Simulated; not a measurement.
## Electronic structure of CoSi in real space

The calculation's input:

```
crystal:
  lattice:
    - [4.4308490675, 0.0, 0.0]
    - [0.0, 4.4308490675, 0.0]
    - [0.0, 0.0, 4.4308490675]
  atoms:
    - { symbol: Co, position: [0.1450189122, 0.1450189122, 0.1450189122] }
    - { symbol: Co, position: [0.3549810878, 0.8549810878, 0.6450189122] }
    - { symbol: Co, position: [0.6450189122, 0.3549810878, 0.8549810878] }
    - { symbol: Co, position: [0.8549810878, 0.6450189122, 0.3549810878] }
    - { symbol: Si, position: [0.8431597104, 0.8431597104, 0.8431597104] }
    - { symbol: Si, position: [0.6568402896, 0.1568402896, 0.3431597104] }
    - { symbol: Si, position: [0.3431597104, 0.6568402896, 0.1568402896] }
    - { symbol: Si, position: [0.1568402896, 0.3431597104, 0.6568402896] }
basis:
  ecutwfc: 420
kpoints:
  mp_grid: { grid: [8, 8, 8] }
  band_path:
    path:
      - [[0.0, 0.0, 0.0], [0.0, 0.5, 0.0], [0.5, 0.5, 0.0], [0.0, 0.0, 0.0], [0.5, 0.5, 0.5], [0.0, 0.5, 0.0]]
      - [[0.5, 0.5, 0.5], [0.5, 0.5, 0.0], [0.5, 0.0, 0.0]]
    npoints: 14
hamiltonian:
  xc: pbe
scf:
  occupations: { method: gaussian, width: 0.1 }
  n_extra_bands: 20
output:
  forces: true
  stress: true
  eigenvalues: true
  populations: true
  dos: { projected: true, de: 0.02, nscf_kmesh: { grid: [12, 12, 12] } }
  bader: true
  write_density: true
  write_potential: true
  elf: true
  volumetric_format: npy
```

Command:

```sh
dft run input.yaml --threads 2 --pin off --max-ram 5120MiB --backend cpu --events-out ev --progress --plain --runs-dir out
```

Below, planes, directions and counts refer to the conventional cell (a = 4.43 Å, b = 4.43 Å, c = 4.43 Å, α = 90.00°, β = 90.00°, γ = 90.00°).

Space group P2₁3; computed without spin polarisation.

Method: DFT PBE, scalar-relativistic, plane waves, PAW.

Core electrons are frozen (PAW), and the valence fields are smoothed inside the atomic spheres.

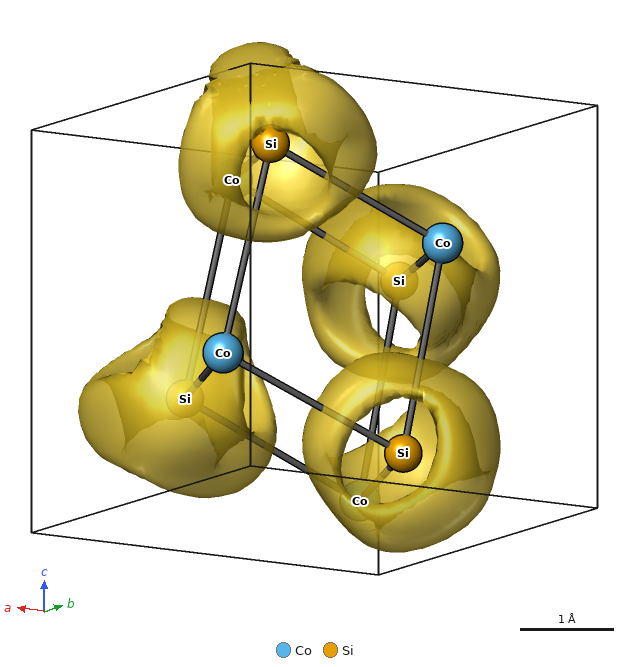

Figure 1. Isosurface of the ELF at 0.6 (yellow), seen at an oblique angle. Core shells and regions of very low density are left out. Sticks mark near contacts.

Question: Describe the localisation domains.

Answer: At this value the surface marks out four regions wrapped around Si (the valence shell of each), counted in one cell of 8 atoms. Regions shared between cells count once. Profiles from the grid: Co–Si (2.32 Å): the ELF peaks at about 0.65 in the valence shell of Si, 0.9 Å from its nucleus, and is about 0.45 at the midpoint. Co–Si (2.43 Å): the ELF peaks at about 0.70 in the valence shell of Si, 0.9 Å from its nucleus, and is about 0.50 at the midpoint.

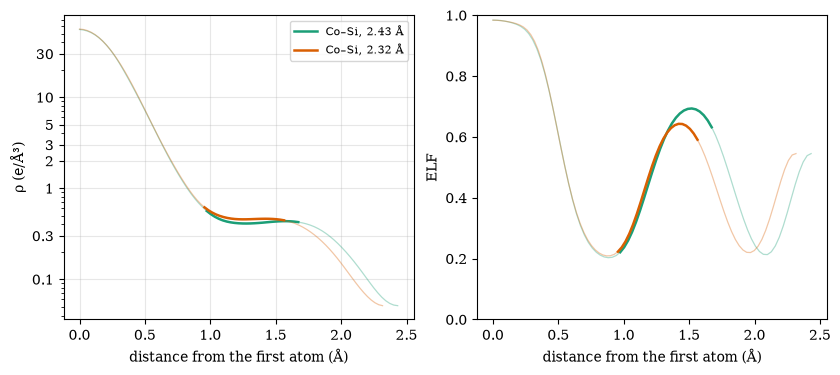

Figure 2. Valence electron density and electron localisation function along straight lines between neighbouring atoms. Thin, pale parts lie inside the atomic spheres.

Question: What can be read from the curves?

Answer: Co–Si (2.43 Å): ρ at the midpoint is about 0.41 e/Å³; the ELF peaks at about 0.70 in the valence shell of Si, 0.9 Å from its nucleus, and is about 0.50 at the midpoint.
Co–Si (2.32 Å): ρ at the midpoint is about 0.46 e/Å³; the ELF peaks at about 0.65 in the valence shell of Si, 0.9 Å from its nucleus, and is about 0.45 at the midpoint.

Question: Metal or insulator at this level of theory?

Answer: It has no gap at the Fermi level at this level of theory.

Question: What Bader charges does the calculation give?

Answer: Electrons move from Si towards Co. Bader charges: Co −0.41 and Si +0.41 e.

Time and hardware: a run of the PBE single point behind this (8 atoms in its input) took 2.3 min on 2 threads of Arm Neoverse V1, with a peak memory of 0.64 GiB. The host was shared, so the time is rough. The program was a development build.
